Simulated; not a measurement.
## SnO: 8 runs along one coordinate

System: SnO (P2₁/m, 4 atoms in the cell).
Method: DFT PBE+D3(BJ), scalar-relativistic, plane waves, PAW, no spin polarisation.

The 8 runs differ only in the geometry, by a shift of atoms along one path in a fixed cell. The shift s is measured from run 5: O3 moves along the Cartesian direction (−1.00, 0.00, 0.00), and O4 with it in fixed proportion. The structure derives from an entry of the Crystallography Open Database.

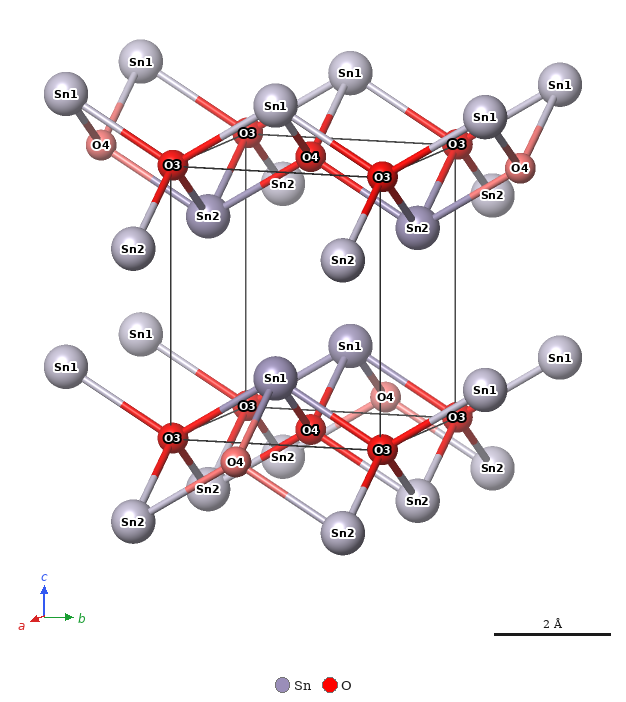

Figure 1. The structure of run 5 (ball-and-stick view of the cell of the calculation, seen slightly off an axis; neighbours outside the cell are drawn fainter; atoms are numbered from 1 in the order of the input). An atom can appear more than once, as a periodic image.

### Input of run 5
```yaml
crystal:
  lattice:
    - [3.8370963224, 0.0, 0.0]
    - [0.0, 3.8370963224, 0.0]
    - [0.0, 0.0, 4.7621285948]
  atoms:
    - { symbol: Sn, position: [-0.0005382618, 0.5, 0.2432422113] }
    - { symbol: Sn, position: [0.5005382618, 0.0, 0.7567577887] }
    - { symbol: O, position: [-0.0293190451, 0.0, 0.0] }
    - { symbol: O, position: [0.5293190451, 0.5, 0.0] }
basis:
  ecutwfc: 420
kpoints:
  mp_grid: { grid: [12, 12, 10] }
hamiltonian:
  xc: pbe
  dispersion: d3bj
scf:
  occupations: { method: gaussian, width: 0.15 }
output:
  forces: true
  stress: true
  eigenvalues: true
```

Command:
```bash
dft run input.yaml --threads 2 --pin off --max-ram 5120MiB --backend cpu --events-out ev --progress --plain --runs-dir out
```

Run 4 differs from it as follows:
```diff
-    - { symbol: Sn, position: [-0.0005382618, 0.5, 0.2432422113] }
-    - { symbol: Sn, position: [0.5005382618, 0.0, 0.7567577887] }
-    - { symbol: O, position: [-0.0293190451, 0.0, 0.0] }
-    - { symbol: O, position: [0.5293190451, 0.5, 0.0] }
+    - { symbol: Sn, position: [-0.0003588412, 0.5, 0.2432422113] }
+    - { symbol: Sn, position: [0.5003588412, 0.0, 0.7567577887] }
+    - { symbol: O, position: [-0.01954603, 0.0, 0.0] }
+    - { symbol: O, position: [0.51954603, 0.5, 0.0] }
```

### Results, with one run withheld

| run | shift s of O3 (Å) | free energy per atom, from the lowest run given (meV) | pressure (GPa) | force along the path (eV/Å) |
| --- | --- | --- | --- | --- |
| 1 | −0.4125 | 292.18 | 7.14 | 8.614 |
| 2 | −0.2625 | 64.71 | 1.70 | 3.771 |
| 3 | −0.0750 | 0.00 | 0.10 | −0.898 |
| 4 | −0.0375 | ? | ? | ? |
| 5 | 0.0000 | 34.12 | 0.94 | −2.766 |
| 6 | 0.0750 | 105.03 | 2.68 | −4.845 |
| 7 | 0.1125 | 155.81 | 3.90 | −6.002 |
| 8 | 0.1500 | 217.87 | 5.39 | −7.256 |

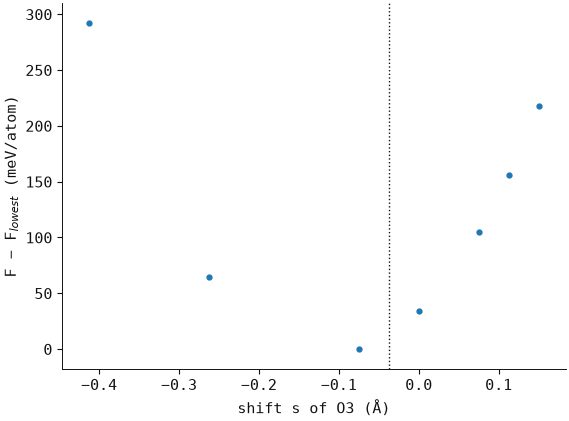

Figure 2. Free energy per atom of the runs given; the dotted line marks run 4.

Fit the runs given and predict run 4.

A cubic polynomial in the coordinate, fitted to the 7 runs given, misses them by at most 2.74 meV per atom. With x = s + 0.0589, it reads F = 2.1271 + 354.46 x + 3244.6 x² − 209.73 x³ (meV per atom). At run 4 it gives 11.20 meV per atom, and the run itself gives 12.69. The slope of the fit gives a force −dF/ds of −1.972 eV/Å along the path (summed over the atoms that move), and the printed forces give −1.814 eV/Å. The fit has its minimum at s = −0.1132 Å. The fit misses that run by 1.49 meV per atom.

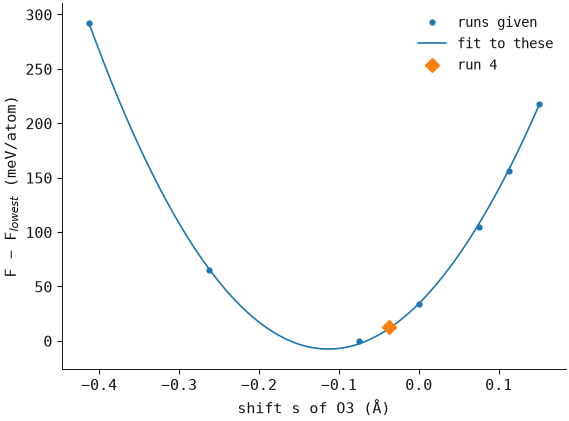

Figure 3. The fit and the withheld run.

### Output, shortened to warnings, some set-up lines, iterations and results (run 4)
```
Basis set: ecut = 420 eV, 1359 PW (Γ), exchange–correlation on 54×54×64 points (8 copies of the dense FFT grid, shifted against one another)
Symmetry: 4 space group operations
k-points: 434 of 1440
Initial density: superposition of atomic densities (neutral atoms: chi_scale 0, normalization atom), corrected by the library's trained network
[...]
SCF iter   1: F=—  HF=-13184.242640 eV  |F-HF|=—  |Δ(HF+E_count)|=         —  Δρ=1.57e-3  dr2=8.19e-4  ethr=1.77e-3  ⟨swp⟩=5.6  Hψ=47038  notcnv=0
SCF iter   2: F=—  HF=-13184.242264 eV  |F-HF|=—  |Δ(HF+E_count)|=   3.76e-4  Δρ=8.72e-4  dr2=3.76e-4  ethr=2.05e-6  ⟨swp⟩=2.0  Hψ=22552  notcnv=0
SCF iter   3: F=—  HF=-13184.242523 eV  |F-HF|=—  |Δ(HF+E_count)|=   2.59e-4  Δρ=4.74e-4  dr2=8.96e-5  ethr=9.40e-7  ⟨swp⟩=3.0  Hψ=19233  notcnv=0
SCF iter   4: F=—  HF=-13184.242567 eV  |F-HF|=—  |Δ(HF+E_count)|=   4.47e-5  Δρ=1.56e-4  dr2=1.27e-5  ethr=2.24e-7  ⟨swp⟩=2.0  Hψ=14760  notcnv=0
SCF iter   5: F=—  HF=-13184.242568 eV  |F-HF|=—  |Δ(HF+E_count)|=   1.79e-7  Δρ=6.83e-5  dr2=3.21e-6  ethr=3.17e-8  ⟨swp⟩=2.9  Hψ=19019  notcnv=0
SCF iter   6: F=—  HF=-13184.242568 eV  |F-HF|=—  |Δ(HF+E_count)|=   8.27e-7  Δρ=1.11e-5  dr2=1.03e-7  ethr=8.02e-9  ⟨swp⟩=2.2  Hψ=17399  notcnv=0
SCF iter   7: F=-13184.242569 eV  HF=-13184.242569 eV  |F-HF|=1.47e-8  |Δ(HF+E_count)|=   1.04e-7  Δρ=5.81e-6  dr2=2.28e-8  ethr=2.50e-10  ⟨swp⟩=5.2  Hψ=37973  notcnv=0
SCF 1 converged in 7 iterations: F = -13184.242569 eV  dr2 = 2.28e-8
SCF converged after 7 iterations
Free energy (F): -13184.242569 eV
Harris-Foulkes:  -13184.242569 eV  (|F-HF|=1.47e-8)
Internal energy: -13184.241333 eV  (E = F + TS)
E sigma→0 (E₀):  -13184.241951 eV
Entropy (-TS):   -0.001236 eV (-0.309 meV/atom)
Fermi energy:    10.004123 eV
--- Per-component energies (eV) ---
  E_band       = -183.936782
  E_kinetic    = 723.649922
  E_local      = -2617.042433  (includes V_loc(G=0)·N_el)
  E_nonlocal   = 32.084265
  E_hartree    = 1419.926294
  E_xc         = -912.911536
  E_vxc        = -380.566980  (∫ρ·V_xc dr)
  E_paw        = -8588.950159  (= ΣΔE_a)
  E_vpaw       = -781.922473  (= ΣTr[D̂ρ^β])
  E_aug_tail   = 0.004811  (compensation charges beyond the density's cutoff)
  E_ewald      = -3240.063546
  E_disp       = -0.938951  (pairwise vdW)
  E_smearing   = -0.001236  (= −TS)
  E_closure    = 0.000000  (closes the sum)
  Σ components = -13184.242569   (vs F -13184.242569, Δ=0.00e0)
--- Forces (eV/Å), atoms counted from 1 ---
  atom   1  Sn     0.12997437     0.00000000     0.03486419
  atom   2  Sn    -0.12997437     0.00000000    -0.03486419
  atom   3  O      0.90445033     0.00000000     0.07454232
  atom   4  O     -0.90445033     0.00000000    -0.07454232
  max |Σ_I F_I| component: 0.00e0 eV/Å
--- Stress (GPa, compression-positive) ---
        0.655374       0.000000       1.145566
        0.000000       0.398793       0.000000
        1.145564       0.000000       0.186697
  P = ⅓ Tr σ = 0.4136 GPa (4.136 kbar)
```

Time and hardware: 8 timed runs behind this (PBE+D3(BJ) single point; inputs of 4 atoms) needed 12 to 16 s of wall time each (median 14 s), on 2 threads of AMD EPYC 7R43 (Zen 3). The hosts were shared, and the program was a development build.
